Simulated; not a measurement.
## Phonon calculation, with input and output: NbMoW (part 1 of 2)

The run: phonon calculation of NbMoW (Fmm2, 3 atoms in the cell). Method and program: DFT PBEsol, scalar-relativistic, plane waves, PAW, no spin polarisation.

The structure derives from a Materials Project entry. It belongs to a series of runs on one base structure; here: electron-phonon coupling, resistivity and closed forms of Tc.

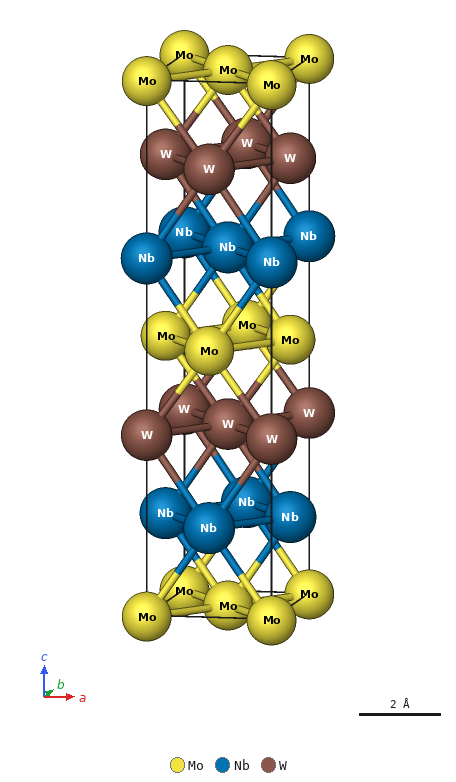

**Figure 1.** The structure as given in the input (ball-and-stick view of the cell 4 times as large as that of the calculation, set on its symmetry axes, seen slightly off an axis). Near neighbours in the crystal (not all of them lie inside the picture): Mo has 4 Mo at 2.76 Å, 2 Nb at 2.77 Å and 2 W at 2.69 Å; Nb has 2 Mo at 2.77 Å, 4 Nb at 2.76 Å and 2 W at 2.79 Å; W has 2 Mo at 2.69 Å, 2 Nb at 2.79 Å and 4 W at 2.76 Å.

## Input file
```yaml
crystal:
  lattice:
    - [0.0, 2.2547193508, 6.7353164043]
    - [1.5874752105, 0.0, 6.7353164043]
    - [1.5874752105, 2.2547193508, 0.0]
  atoms:
    - { symbol: Mo, position: [0.0025428549, 0.0025428549, 0.9974571451] }
    - { symbol: Nb, position: [0.3337456047, 0.3337456047, 0.6662543953] }
    - { symbol: W, position: [0.6637105504, 0.6637105504, 0.3362894496] }
basis:
  ecutwfc: 420
  ecutrho_ratio: 4
kpoints:
  mp_grid: { grid: [14, 14, 14] }
hamiltonian:
  xc: pbesol
scf:
  occupations: { method: methfessel_paxton, width: 0.2 }
output: {}
phonons:
  supercell: [2, 2, 2]
  qpath:
    path:
      - [[0.0, 0.0, 0.0], [0.5, 0.0, 0.5], [0.0, -0.5, 0.5], [-0.5, -0.5, 0.0], [0.0, 0.0, 0.0], [0.0, -0.3878158, -0.3878158]]
      - [[0.0, -0.6121842, 0.3878158], [0.0, -0.5, 0.5]]
      - [[0.5, 0.0, 0.5], [0.5, -0.13996009, 0.36003991]]
      - [[-0.5, -0.86003991, -0.36003991], [-0.5, -0.5, 0.0]]
    npoints: 6
  electrical_resistivity: { mesh: [28, 28, 28], temperatures: [50, 100, 200, 300, 500] }
  superconductivity: { mesh: [28, 28, 28], eliashberg_equations: false }
```

Launch command:
```bash
dft run input.yaml --threads 8 --pin off --max-ram 15360MiB --backend cpu --events-out ev --progress --plain --runs-dir out
```

## What the program printed
```
Engine: dft, x86_64-unknown-linux-gnu
Pseudopotentials: kind: paw
Pseudopotential: Mo, paw, valence charge 14, recommended cutoff 420 eV (normal), Mo.paw
Pseudopotential: Nb, paw, valence charge 13, recommended cutoff 420 eV (normal), Nb.paw
Pseudopotential: W, paw, valence charge 14, recommended cutoff 420 eV (normal), W.paw
Functional definition: PBEsol
  exchange = pbesol_x
  correlation = pbesol_c
Crystal: 24 atoms, lattice volume = 385.725 Å³
Basis set: ecut = 420 eV, 7505 PW (Γ), exchange–correlation on 192×192×80 points (8 copies of the dense FFT grid, shifted against one another)
Bands: 200, of which v1, the nominal top of the filled ones, is band 164 counted from 1 (163 counted from 0)
Symmetry: 32 space group operations
k-points: 64 of 343 (time reversal used)
Non-local potential: Mo, projectors of the file, l = 0: 3, l = 1: 2, l = 2: 2, l = 3: 1
Non-local potential: Nb, projectors of the file, l = 0: 3, l = 1: 2, l = 2: 2, l = 3: 1
Non-local potential: W, projectors of the file, l = 0: 3, l = 1: 2, l = 2: 2, l = 3: 1
PAW form: soft (Blöchl's): semilocal exchange-correlation on the pseudo side does not see the compensation charge
PAW frozen core: Mo, regenerated for the run's functional, and the local potential with it (the file was generated under x = pbe(κ = 0.804, μ = 0.2195149727645171), c = pbe(β = 0.06672455060314922))
PAW frozen core: Nb, regenerated for the run's functional, and the local potential with it (the file was generated under x = pbe(κ = 0.804, μ = 0.2195149727645171), c = pbe(β = 0.06672455060314922))
PAW frozen core: W, regenerated for the run's functional, and the local potential with it (the file was generated under x = pbe(κ = 0.804, μ = 0.2195149727645171), c = pbe(β = 0.06672455060314922))
PAW one-centre angular grid: Mo, 590 points (default); XC on 64 Gauss nodes
PAW one-centre angular grid: Nb, 590 points (default); XC on 64 Gauss nodes
PAW one-centre angular grid: W, 590 points (default); XC on 64 Gauss nodes
Initial density: handed on by an earlier stage of this run
Initial wavefunctions: those handed on with the density
Functional: x = pbesol(κ = 0.804, μ = 0.12345679012345678), c = pbesol(β = 0.046)
SCF iter   1: F=—  HF=-157197.465941 eV  |F-HF|=—  |Δ(HF+E_count)|=         —  Δρ=9.00e-8  dr2=6.21e-11  ethr=1.00e-12  ⟨swp⟩=3.0  Hψ=32255  notcnv=0  defer=32
preconditioner: auto → Kerker (q_TF=auto, 2.656 Å⁻¹)  [metal: Δε(μ)=0.004 eV  Ē_g=4.543 eV  σ=0.200 eV  W_gap=0.02  n_scr=126 (ndim 8)  ℏωp=22.0 eV  f_vac=0.000  D(μ)=9.98/eV (n_scr^D=60)]
SCF iter   2: F=-157197.465941 eV  HF=-157197.465941 eV  |F-HF|=2.91e-11  |Δ(HF+E_count)|=  2.91e-11  S|Δr|=    0.00e0  Δρ=5.71e-8  dr2=2.68e-11  ethr=1.00e-12  ⟨swp⟩=4.7  Hψ=31116  notcnv=0
SCF 1 converged in 2 iterations: F = -157197.465941 eV  dr2 = 2.68e-11
  greatest PAW one-centre occupation: 1.000 electrons in one spin orbital (limit 2), on the W atom at site 23 (counted from 0), in its partial waves of l = 0
phonons: the bands overlap, so this run is a metal and interpolates without the dipole-dipole term. If the crystal is really an insulator or semiconductor, its LO-TO splitting is missing
Symmetry: 1 space group operations
k-points: 172 of 343 (time reversal used)
iter 1 solved again at ethr=1.50e-8 eV; its pass at ethr=3.10e-3 eV (dr2=4.92e-5 eV) is discarded
SCF iter   1: F=—  HF=-157197.465215 eV  |F-HF|=—  |Δ(HF+E_count)|=         —  Δρ=1.02e-4  dr2=3.07e-5  ethr=1.50e-8  ⟨swp⟩=3.0  Hψ=134343  notcnv=0  defer=172
SCF iter   2: F=—  HF=-157197.465208 eV  |F-HF|=—  |Δ(HF+E_count)|=   6.44e-6  S|Δr|=    0.00e0  Δρ=6.08e-5  dr2=1.14e-5  ethr=9.36e-9  ⟨swp⟩=1.0  Hψ=30672  notcnv=0  defer=172
SCF iter   3: F=—  HF=-157197.465891 eV  |F-HF|=—  |Δ(HF+E_count)|=   6.83e-4  S|Δr|=    0.00e0  Δρ=5.86e-6  dr2=1.29e-7  ethr=3.46e-9  ⟨swp⟩=2.0  Hψ=50595  notcnv=0  defer=172
SCF iter   4: F=—  HF=-157197.465891 eV  |F-HF|=—  |Δ(HF+E_count)|=   1.84e-8  S|Δr|=    0.00e0  Δρ=1.07e-6  dr2=1.01e-8  ethr=3.93e-11  ⟨swp⟩=2.1  Hψ=58156  notcnv=0  defer=172
SCF iter   5: F=—  HF=-157197.465891 eV  |F-HF|=—  |Δ(HF+E_count)|=   1.57e-9  S|Δr|=    0.00e0  Δρ=2.83e-7  dr2=3.37e-10  ethr=3.08e-12  ⟨swp⟩=2.1  Hψ=43327  notcnv=0  defer=172
SCF iter   6: F=—  HF=-157197.465891 eV  |F-HF|=—  |Δ(HF+E_count)|=  2.91e-11  S|Δr|=    0.00e0  Δρ=4.92e-8  dr2=1.40e-11  ethr=1.00e-12  ⟨swp⟩=1.1  Hψ=30682  notcnv=0  defer=172
SCF iter   7: F=-157197.465891 eV  HF=-157197.465891 eV  |F-HF|=0.00e0  |Δ(HF+E_count)|=  2.91e-11  S|Δr|=    0.00e0  Δρ=9.25e-9  dr2=2.69e-13  ethr=1.00e-12  ⟨swp⟩=6.6  Hψ=141997  notcnv=0
SCF 2 converged in 7 iterations: F = -157197.465891 eV  dr2 = 2.69e-13
iter 1 solved again at ethr=1.23e-12 eV; its pass at ethr=3.10e-3 eV (dr2=4.04e-9 eV) is discarded
SCF iter   1: F=—  HF=-157197.465899 eV  |F-HF|=—  |Δ(HF+E_count)|=         —  Δρ=1.32e-6  dr2=3.65e-9  ethr=1.23e-12  ⟨swp⟩=3.0  Hψ=136532  notcnv=0
preconditioner: auto → Kerker (q_TF=auto, 2.656 Å⁻¹)  [metal: Δε(μ)=0.003 eV  Ē_g=4.542 eV  σ=0.200 eV  W_gap=0.01  n_scr=126 (ndim 8)  ℏωp=22.0 eV  f_vac=0.000  D(μ)=9.98/eV (n_scr^D=60)]
SCF iter   2: F=—  HF=-157197.465898 eV  |F-HF|=—  |Δ(HF+E_count)|=   1.49e-6  S|Δr|=    0.00e0  Δρ=7.16e-7  dr2=8.82e-10  ethr=1.11e-12  ⟨swp⟩=2.1  Hψ=58065  notcnv=0
SCF iter   3: F=—  HF=-157197.465898 eV  |F-HF|=—  |Δ(HF+E_count)|=  5.82e-11  S|Δr|=    0.00e0  Δρ=1.07e-7  dr2=2.99e-11  ethr=1.00e-12  ⟨swp⟩=1.0  Hψ=30673  notcnv=0
SCF iter   4: F=-157197.465898 eV  HF=-157197.465898 eV  |F-HF|=5.82e-11  |Δ(HF+E_count)|=  5.82e-11  S|Δr|=    0.00e0  Δρ=3.60e-8  dr2=4.98e-12  ethr=1.00e-12  ⟨swp⟩=6.6  Hψ=136597  notcnv=0
SCF 3 converged in 4 iterations: F = -157197.465898 eV  dr2 = 4.98e-12
  greatest PAW one-centre occupation: 1.000 electrons in one spin orbital (limit 2), on the W atom at site 17 (counted from 0), in its partial waves of l = 0
iter 1 solved again at ethr=5.39e-8 eV; its pass at ethr=3.10e-3 eV (dr2=1.77e-4 eV) is discarded
SCF iter   1: F=—  HF=-157197.465223 eV  |F-HF|=—  |Δ(HF+E_count)|=         —  Δρ=1.03e-4  dr2=2.10e-4  ethr=5.39e-8  ⟨swp⟩=2.5  Hψ=111885  notcnv=0  defer=172
preconditioner: auto → Kerker (q_TF=auto, 2.656 Å⁻¹)  [metal: Δε(μ)=0.003 eV  Ē_g=4.543 eV  σ=0.200 eV  W_gap=0.01  n_scr=126 (ndim 8)  ℏωp=22.0 eV  f_vac=0.000  D(μ)=9.98/eV (n_scr^D=60)]
SCF iter   2: F=—  HF=-157197.465216 eV  |F-HF|=—  |Δ(HF+E_count)|=   6.57e-6  S|Δr|=    0.00e0  Δρ=5.67e-5  dr2=7.39e-5  ethr=5.39e-8  ⟨swp⟩=1.0  Hψ=30698  notcnv=0  defer=172
SCF iter   3: F=—  HF=-157197.465209 eV  |F-HF|=—  |Δ(HF+E_count)|=   7.55e-6  S|Δr|=    0.00e0  Δρ=7.90e-6  dr2=2.80e-6  ethr=2.25e-8  ⟨swp⟩=2.0  Hψ=33458  notcnv=0  defer=172
SCF iter   4: F=—  HF=-157197.465889 eV  |F-HF|=—  |Δ(HF+E_count)|=   6.80e-4  S|Δr|=    0.00e0  Δρ=2.79e-6  dr2=1.02e-7  ethr=8.52e-10  ⟨swp⟩=2.1  Hψ=40841  notcnv=0  defer=172
SCF iter   5: F=—  HF=-157197.465889 eV  |F-HF|=—  |Δ(HF+E_count)|=   1.23e-8  S|Δr|=    0.00e0  Δρ=7.96e-7  dr2=5.89e-9  ethr=3.12e-11  ⟨swp⟩=2.0  Hψ=42757  notcnv=0  defer=172
SCF iter   6: F=—  HF=-157197.465889 eV  |F-HF|=—  |Δ(HF+E_count)|=   1.14e-9  S|Δr|=    0.00e0  Δρ=1.52e-7  dr2=3.37e-10  ethr=1.80e-12  ⟨swp⟩=2.1  Hψ=47557  notcnv=0  defer=172
SCF iter   7: F=—  HF=-157197.465889 eV  |F-HF|=—  |Δ(HF+E_count)|=    0.00e0  S|Δr|=    0.00e0  Δρ=3.46e-8  dr2=2.24e-11  ethr=1.00e-12  ⟨swp⟩=1.0  Hψ=30672  notcnv=0  defer=172
SCF iter   8: F=-157197.465889 eV  HF=-157197.465889 eV  |F-HF|=0.00e0  |Δ(HF+E_count)|=    0.00e0  S|Δr|=    0.00e0  Δρ=8.14e-9  dr2=6.80e-13  ethr=1.00e-12  ⟨swp⟩=6.3  Hψ=133258  notcnv=0
SCF 4 converged in 8 iterations: F = -157197.465889 eV  dr2 = 6.80e-13
  greatest PAW one-centre occupation: 1.000 electrons in one spin orbital (limit 2), on the W atom at site 8 (counted from 0), in its partial waves of l = 0
iter 1 solved again at ethr=1.00e-12 eV; its pass at ethr=3.10e-3 eV (dr2=2.14e-9 eV) is discarded
SCF iter   1: F=—  HF=-157197.465892 eV  |F-HF|=—  |Δ(HF+E_count)|=         —  Δρ=9.16e-7  dr2=2.05e-9  ethr=1.00e-12  ⟨swp⟩=3.0  Hψ=132864  notcnv=0
SCF iter   2: F=—  HF=-157197.465891 eV  |F-HF|=—  |Δ(HF+E_count)|=   1.51e-6  S|Δr|=    0.00e0  Δρ=4.98e-7  dr2=6.19e-10  ethr=1.00e-12  ⟨swp⟩=2.1  Hψ=59086  notcnv=0
SCF iter   3: F=—  HF=-157197.465891 eV  |F-HF|=—  |Δ(HF+E_count)|=  2.91e-11  S|Δr|=    0.00e0  Δρ=9.72e-8  dr2=3.09e-11  ethr=1.00e-12  ⟨swp⟩=1.0  Hψ=30672  notcnv=0
SCF iter   4: F=—  HF=-157197.465891 eV  |F-HF|=—  |Δ(HF+E_count)|=    0.00e0  S|Δr|=    0.00e0  Δρ=4.26e-8  dr2=6.94e-12  ethr=1.00e-12  ⟨swp⟩=6.5  Hψ=138174  notcnv=0
SCF iter   5: F=-157197.465891 eV  HF=-157197.465891 eV  |F-HF|=2.91e-11  |Δ(HF+E_count)|=    0.00e0  S|Δr|=    0.00e0  Δρ=6.61e-9  dr2=2.10e-13  ethr=1.00e-12  ⟨swp⟩=5.2  Hψ=111771  notcnv=0
SCF 5 converged in 5 iterations: F = -157197.465891 eV  dr2 = 2.10e-13
  greatest PAW one-centre occupation: 1.000 electrons in one spin orbital (limit 2), on the W atom at site 2 (counted from 0), in its partial waves of l = 0
iter 1 solved again at ethr=1.47e-8 eV; its pass at ethr=3.10e-3 eV (dr2=4.81e-5 eV) is discarded
SCF iter   1: F=—  HF=-157197.465214 eV  |F-HF|=—  |Δ(HF+E_count)|=         —  Δρ=8.35e-5  dr2=3.43e-5  ethr=1.47e-8  ⟨swp⟩=3.0  Hψ=130326  notcnv=0  defer=172
preconditioner: auto → Kerker (q_TF=auto, 2.656 Å⁻¹)  [metal: Δε(μ)=0.004 eV  Ē_g=4.543 eV  σ=0.200 eV  W_gap=0.01  n_scr=126 (ndim 8)  ℏωp=22.0 eV  f_vac=0.000  D(μ)=9.98/eV (n_scr^D=60)]
SCF iter   2: F=—  HF=-157197.465217 eV  |F-HF|=—  |Δ(HF+E_count)|=   2.28e-6  S|Δr|=    0.00e0  Δρ=4.88e-5  dr2=1.26e-5  ethr=1.05e-8  ⟨swp⟩=1.0  Hψ=30672  notcnv=0  defer=172
SCF iter   3: F=—  HF=-157197.465893 eV  |F-HF|=—  |Δ(HF+E_count)|=   6.76e-4  S|Δr|=    0.00e0  Δρ=4.82e-6  dr2=2.16e-7  ethr=3.83e-9  ⟨swp⟩=2.0  Hψ=50474  notcnv=0  defer=172
SCF iter   4: F=—  HF=-157197.465893 eV  |F-HF|=—  |Δ(HF+E_count)|=   4.30e-8  S|Δr|=    0.00e0  Δρ=1.35e-6  dr2=6.01e-9  ethr=6.58e-11  ⟨swp⟩=2.0  Hψ=51603  notcnv=0  defer=172
SCF iter   5: F=—  HF=-157197.465893 eV  |F-HF|=—  |Δ(HF+E_count)|=  6.11e-10  S|Δr|=    0.00e0  Δρ=2.06e-7  dr2=4.13e-10  ethr=1.83e-12  ⟨swp⟩=2.2  Hψ=44138  notcnv=0  defer=172
SCF iter   6: F=—  HF=-157197.465893 eV  |F-HF|=—  |Δ(HF+E_count)|=  5.82e-11  S|Δr|=    0.00e0  Δρ=3.44e-8  dr2=2.06e-11  ethr=1.00e-12  ⟨swp⟩=1.0  Hψ=30672  notcnv=0  defer=172
SCF iter   7: F=-157197.465893 eV  HF=-157197.465893 eV  |F-HF|=0.00e0  |Δ(HF+E_count)|=  2.91e-11  S|Δr|=    0.00e0  Δρ=7.92e-9  dr2=4.83e-13  ethr=1.00e-12  ⟨swp⟩=6.4  Hψ=136208  notcnv=0
SCF 6 converged in 7 iterations: F = -157197.465893 eV  dr2 = 4.83e-13
iter 1 solved again at ethr=1.00e-12 eV; its pass at ethr=3.10e-3 eV (dr2=3.02e-9 eV) is discarded
SCF iter   1: F=—  HF=-157197.465886 eV  |F-HF|=—  |Δ(HF+E_count)|=         —  Δρ=1.01e-6  dr2=2.21e-9  ethr=1.00e-12  ⟨swp⟩=3.0  Hψ=134846  notcnv=0
SCF iter   2: F=—  HF=-157197.465885 eV  |F-HF|=—  |Δ(HF+E_count)|=   1.21e-6  S|Δr|=    0.00e0  Δρ=5.52e-7  dr2=6.09e-10  ethr=1.00e-12  ⟨swp⟩=2.1  Hψ=59099  notcnv=0
SCF iter   3: F=—  HF=-157197.465885 eV  |F-HF|=—  |Δ(HF+E_count)|=  5.82e-11  S|Δr|=    0.00e0  Δρ=9.44e-8  dr2=1.70e-11  ethr=1.00e-12  ⟨swp⟩=1.0  Hψ=30672  notcnv=0
SCF iter   4: F=-157197.465885 eV  HF=-157197.465885 eV  |F-HF|=2.91e-11  |Δ(HF+E_count)|=    0.00e0  S|Δr|=    0.00e0  Δρ=3.78e-8  dr2=2.98e-12  ethr=1.00e-12  ⟨swp⟩=6.5  Hψ=136770  notcnv=0
SCF 7 converged in 4 iterations: F = -157197.465885 eV  dr2 = 2.98e-12
Crystal: 3 atoms, lattice volume = 48.216 Å³
Basis set: ecut = 420 eV, 949 PW (Γ), exchange–correlation on 96×96×40 points (8 copies of the dense FFT grid, shifted against one another)
Bands: 25, of which v1, the nominal top of the filled ones, is band 21 counted from 1 (20 counted from 0)
Symmetry: 4 space group operations
k-points: 428 of 2744 (time reversal used)
Initial density: superposition of atomic densities (neutral atoms: chi_scale 0, normalization atom), corrected by the library's trained network
Initial wavefunctions: pseudopotential atomic-orbital guess
SCF iter   1: F=—  HF=-19649.693679 eV  |F-HF|=—  |Δ(HF+E_count)|=         —  Δρ=8.01e-3  dr2=1.15e-1  ethr=1.77e-3  ⟨swp⟩=5.0  Hψ=44549  notcnv=0
preconditioner: auto → Kerker (q_TF=auto, 2.656 Å⁻¹)  [metal: Δε(μ)=0.004 eV  Ē_g=4.646 eV  σ=0.200 eV  W_gap=0.02  n_scr=12 (ndim 8)  ℏωp=22.0 eV  f_vac=0.000  D(μ)=1.26/eV (n_scr^D=4)]
SCF iter   2: F=—  HF=-19649.686051 eV  |F-HF|=—  |Δ(HF+E_count)|=   7.63e-3  S|Δr|=    0.00e0  Δρ=3.95e-3  dr2=3.10e-2  ethr=2.82e-4  ⟨swp⟩=1.0  Hψ=14124  notcnv=0
SCF iter   3: F=—  HF=-19649.683343 eV  |F-HF|=—  |Δ(HF+E_count)|=   2.71e-3  S|Δr|=    0.00e0  Δρ=5.04e-4  dr2=3.43e-4  ethr=7.56e-5  ⟨swp⟩=1.5  Hψ=11003  notcnv=0
SCF iter   4: F=—  HF=-19649.683246 eV  |F-HF|=—  |Δ(HF+E_count)|=   9.72e-5  S|Δr|=    0.00e0  Δρ=1.11e-4  dr2=3.06e-5  ethr=8.36e-7  ⟨swp⟩=2.1  Hψ=14162  notcnv=0
SCF iter   5: F=—  HF=-19649.683242 eV  |F-HF|=—  |Δ(HF+E_count)|=   3.78e-6  S|Δr|=    0.00e0  Δρ=3.42e-5  dr2=1.10e-6  ethr=7.46e-8  ⟨swp⟩=2.1  Hψ=13223  notcnv=0
SCF iter   6: F=—  HF=-19649.683243 eV  |F-HF|=—  |Δ(HF+E_count)|=   2.82e-7  S|Δr|=    0.00e0  Δρ=4.78e-6  dr2=1.23e-8  ethr=2.68e-9  ⟨swp⟩=2.1  Hψ=13727  notcnv=0
SCF iter   7: F=—  HF=-19649.683243 eV  |F-HF|=—  |Δ(HF+E_count)|=   3.29e-9  S|Δr|=    0.00e0  Δρ=9.53e-7  dr2=5.29e-10  ethr=3.01e-11  ⟨swp⟩=2.2  Hψ=15925  notcnv=0
SCF iter   8: F=-19649.683243 eV  HF=-19649.683243 eV  |F-HF|=1.46e-11  |Δ(HF+E_count)|=  7.28e-11  S|Δr|=    0.00e0  Δρ=1.38e-7  dr2=1.47e-11  ethr=1.00e-12  ⟨swp⟩=2.8  Hψ=23482  notcnv=0
SCF 8 converged in 8 iterations: F = -19649.683243 eV  dr2 = 1.47e-11
NSCF: frozen V_eff on 3060 k-points
SCF converged after 2 iterations
Stability not checked: this state was not tested for a lower state beside it, because cold or Methfessel-Paxton smearing, or corrected tetrahedra, fill the levels in a way that the test cannot read (fill_not_monotonic; see scf.lower_state_search)
Free energy (F): -157197.465941 eV
Harris-Foulkes:  -157197.465941 eV  (|F-HF|=2.91e-11)
Internal energy: -157197.480792 eV  (E = F + TS)
E sigma→0 (E₀):  -157197.469654 eV
Entropy (-TS):   0.014851 eV (0.619 meV/atom)
Fermi energy:    20.695980 eV
--- Per-component energies (eV) ---
  E_band       = -1523.615790
  E_kinetic    = 10309.848833
  E_local      = -16529.346507  (includes V_loc(G=0)·N_el)
  E_nonlocal   = 2156.074114
  E_hartree    = 5519.531314
  E_xc         = -4985.443506
  E_vxc        = -5448.474432  (∫ρ·V_xc dr)
  E_paw        = -116782.160481  (= ΣΔE_a)
  E_vpaw       = -3050.780225  (= ΣTr[D̂ρ^β])
  E_aug_tail   = -0.000158  (compensation charges beyond the density's cutoff)
  E_ewald      = -36890.942806
  E_core_change = 4.958404  (= ΣΔE_core)
  E_smearing   = 0.014851  (= −TS)
  E_closure    = -0.000000  (closes the sum)
  Σ components = -157197.465941   (vs F -157197.465941, Δ=0.00e0)
--- Forces (eV/Å), atoms counted from 1 ---
  atom   1  Mo     0.00000000     0.00000000    -0.00214122
  atom   2  Nb     0.00000000     0.00000000    -0.00049998
  atom   3  W      0.00000000     0.00000000     0.00264009
  atom   4  Mo     0.00000000     0.00000000    -0.00214122
  atom   5  Nb     0.00000000     0.00000000    -0.00049998
  atom   6  W      0.00000000     0.00000000     0.00264009
  atom   7  Mo     0.00000000    -0.00000000    -0.00214122
  atom   8  Nb     0.00000000    -0.00000000    -0.00049998
  atom   9  W     -0.00000000    -0.00000000     0.00264009
  atom  10  Mo     0.00000000    -0.00000000    -0.00214122
  atom  11  Nb    -0.00000000    -0.00000000    -0.00049998
  atom  12  W     -0.00000000    -0.00000000     0.00264009
  atom  13  Mo     0.00000000     0.00000000    -0.00214122
  atom  14  Nb     0.00000000    -0.00000000    -0.00049998
  atom  15  W      0.00000000    -0.00000000     0.00264009
  atom  16  Mo     0.00000000     0.00000000    -0.00214122
  atom  17  Nb    -0.00000000    -0.00000000    -0.00049998
  atom  18  W     -0.00000000     0.00000000     0.00264009
  atom  19  Mo     0.00000000    -0.00000000    -0.00214122
  atom  20  Nb    -0.00000000     0.00000000    -0.00049998
  atom  21  W      0.00000000     0.00000000     0.00264009
  atom  22  Mo     0.00000000     0.00000000    -0.00214122
  atom  23  Nb     0.00000000    -0.00000000    -0.00049998
  atom  24  W      0.00000000    -0.00000000     0.00264009
  max |Σ_I F_I| component: 8.81e-6 eV/Å
--- Band table (eV; the first three rows and the last of 64) ---
```

Run time: the PBEsol phonon run behind this took 29 min of wall time on 8 threads of Intel Xeon Platinum 8488C (Sapphire Rapids), with a peak memory of 13 GiB. The host was shared, so the time is rough. The program was a development build.
